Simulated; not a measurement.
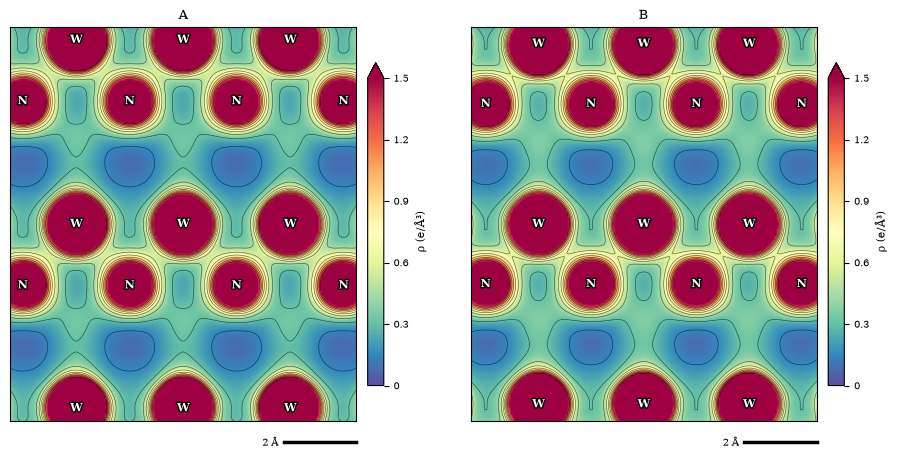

WN. The valence electron density of two cells that differ in size and shape, on the (110) plane of each (indices in the axes of the calculation cell), at one length scale and on one colour scale: A has 11.0 Å³ an atom and B 10.3.

Method: DFT PBE, scalar-relativistic, plane waves, PAW.

Core electrons are frozen (PAW), and the valence fields are smoothed inside the atomic spheres.

The larger cell:

```
CELL_PARAMETERS angstrom
2.93023 0.00000 0.00000
-1.46511 2.53765 0.00000
0.00000 0.00000 2.94728
ATOMIC_POSITIONS crystal
W 0.33333 0.66667 0.50000
N 0.00000 0.00000 0.00000
```

The smaller cell: a = 2.868 Å, b = 2.868 Å, c = 2.902 Å, α = 90.00°, β = 90.00°, γ = 120.00°.

Question: What does the compression do to the bonding and the properties?

Answer: From the larger cell to the smaller, W–N goes from 2.24 to 2.20 Å, and the density at its midpoint from 0.56 to 0.61 e/Å³; the pressure goes from −19 to 0.0 GPa.

Wall-clock times with 2 atoms in the input: PBE fixed-volume relaxation, 42 s; PBE cell relaxation, 78 s. They ran on one thread of Intel Xeon Platinum 8259CL (Skylake/Cascade Lake). Each time covers all that its run computed. The hosts were shared, and the program was a development build.
